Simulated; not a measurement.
## Electronic structure of TlBiS2 in real space

Input file:

```
crystal:
  lattice:
    - [2.0783329947, 1.1999261139, 7.4471325899]
    - [-2.0783329947, 1.1999261139, 7.4471325899]
    - [0.0, -2.3998522279, 7.4471325898]
  atoms:
    - { symbol: Tl, position: [0.5, 0.5, 0.5] }
    - { symbol: Bi, position: [0.0, 0.0, 0.0] }
    - { symbol: S, position: [0.2631764249, 0.2631764249, 0.2631764249] }
    - { symbol: S, position: [0.7368235751, 0.7368235751, 0.7368235751] }
basis:
  ecutwfc: 420
kpoints:
  mp_grid: { grid: [12, 12, 12] }
  band_path:
    path:
      - [[0.0, 0.0, 0.0], [0.5, 0.5, 0.5], [0.81602562, 0.18397438, 0.5]]
      - [[0.5, -0.18397438, 0.18397438], [0.5, 0.0, 0.0], [0.0, 0.0, 0.0], [0.34198719, -0.34198719, 0.0]]
      - [[0.65801281, 0.0, 0.34198719], [0.5, 0.0, 0.5], [0.0, 0.0, 0.0]]
    npoints: 10
hamiltonian:
  xc: pbe
scf:
  occupations: { method: gaussian, width: 0.02 }
output:
  forces: true
  stress: true
  eigenvalues: true
  populations: true
  dos: { projected: true, de: 0.02 }
  bader: false
  write_density: true
  write_potential: true
  elf: true
  volumetric_format: npy
magnetization:
  noncollinear: true
  spin_orbit: true
```

Launched as:

```sh
dft run input.yaml --threads 1 --pin off --max-ram 2560MiB --backend cpu --events-out ev --progress --plain --runs-dir out
```

Below, planes, directions and counts refer to the conventional cell (a = 4.16 Å, b = 4.16 Å, c = 22.34 Å, α = 90.00°, β = 90.00°, γ = 120.00°).

Space group R-3m.

All numbers below come from DFT PBE, spin-orbit coupling, plane waves, PAW.

The density is the valence pseudo-density of a PAW calculation; it isn't the true density close to the nuclei.

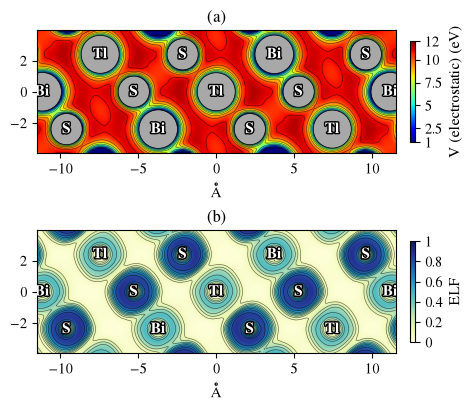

Figure 1. (a) electrostatic potential energy of an electron; (b) ELF on the (110) plane of the conventional cell. Grey discs cover the atomic cores in the potential map.

### Interpret the plot.

Atoms in the plane: Tl, Bi and S. Bi–S (2.87 Å): the ELF peaks at about 0.85 in the valence shell of S, 0.8 Å from its nucleus, and drops to about 0.30 between the two atoms. Tl–S (3.23 Å): the ELF peaks at about 0.85 in the valence shell of S, 0.8 Å from its nucleus, and drops to about 0.15 between the two atoms. The features right at Bi lie inside the PAW spheres, where the map follows smoothed inner orbitals and isn't to be read closely. Outside the cores the potential energy rises away from the atoms and is highest about 2.4 Å from the nearest atoms; its zero is arbitrary.

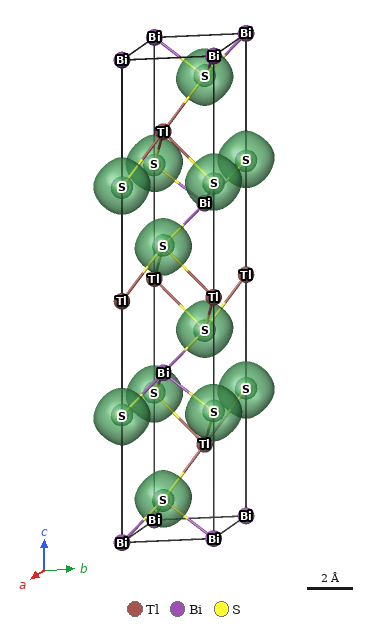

Figure 2. Isosurface of the ELF at 0.65 (green), seen slightly off an axis. Only the valence region is drawn (cores and ρ < 0.01 e/Å³ removed). Sticks mark near contacts.

### Where are the electrons localised?

At this value the surface marks out six regions wrapped around S (the valence shell of each), counted in one cell of 12 atoms. Regions shared between cells count once.

Timing: the PBE single point with spin-orbit coupling behind this (4 atoms in its input) needed 2.3 min of wall time on one thread of Intel Xeon 6975P-C (Granite Rapids). The host was shared, so the time is rough. The program was a development build.
